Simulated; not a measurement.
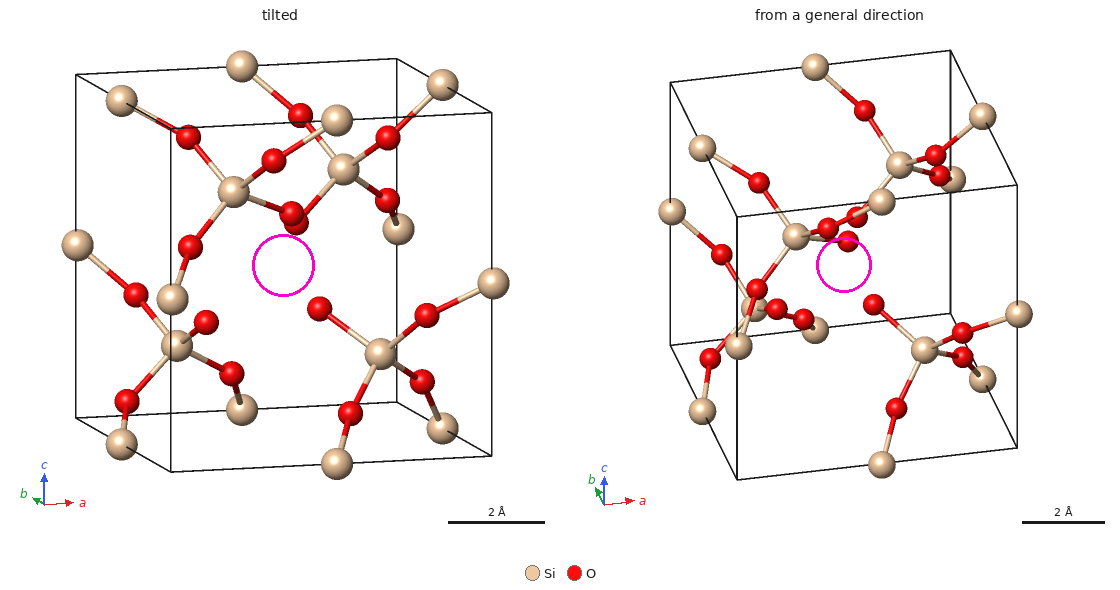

A ball-and-stick picture of a crystal structure, seen slightly off an axis and from a general direction. Atoms at the boundary of the supercell (the box) are drawn once for each face, edge or corner they touch. The host is SiO2, in a cell of 24 sites, and the cell is neutral. A ring marks the defect's site.

**What imperfection does the supercell contain?**

A silicon vacancy. Around the empty site lie two O at about 1.2 to 1.4 Å.

Run with an electronic-structure code, DFT PBEsol, scalar-relativistic, plane waves, PAW and these settings: 420 eV cutoff, Brillouin-zone sampling on a 2×2×2 mesh, Gaussian smearing of 0.02 eV, collinear spins.

**Does the defective cell carry a moment?**

Yes, a net moment of 4.0 μB per cell in this solution.

The atoms were relaxed in the host's cell with DFT PBEsol, scalar-relativistic, plane waves, PAW.

The PBEsol relaxation behind this (23 atoms in its input) took 2.1 min (wall time) on 8 threads of Arm Neoverse V1, with a peak memory of 1.3 GiB. The machine was shared with other jobs. The program was a development build.
